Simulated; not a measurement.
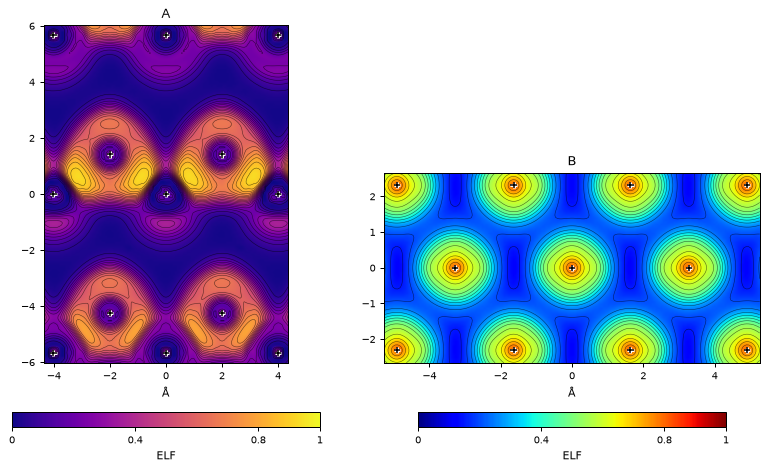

The ELF of 2 systems, each on a plane through atoms (crosses mark nuclei in the plane).

Theory: DFT r2SCAN, scalar-relativistic, plane waves, PAW.

System 1: Au, the (011̄) plane of the conventional cell. Space group Im-3m; a structure from a database of computed crystals, not necessarily the ambient phase; computed without spin polarisation.

```xyz
2
Lattice="3.2754 0.0000 0.0000 0.0000 3.2754 0.0000 0.0000 0.0000 3.2754" Properties=species:S:1:pos:R:3 pbc="T T T"
Au    0.0000    0.0000    0.0000
Au    1.6377    1.6377    1.6377
```

System 2: AlGaAs₂, the (011) plane of the calculation cell. Space group R3m; a structure from a database of computed crystals, not necessarily the ambient phase.

> Which map belongs to which system?

Panel A is system 2, AlGaAs₂: the plane holds Al, Ga and As. Al–As (2.45 Å): the ELF peaks at about 0.95 between the atoms; localised, covalent bonding. Panel B is system 1, Au: the plane holds Au. Au–Au (2.84 Å): the ELF is about 0.20 at the midpoint: no shared electron pair shows on this line.

Wall times: r2SCAN cell relaxation, 40 s on one thread of Arm Neoverse V1; r2SCAN single point (12 atoms), 1.8 min on 2 threads of Intel Xeon at 2.7 GHz. The times give a sense of scale, and aren't a controlled comparison. The hosts were shared with other jobs. The program was a development build.
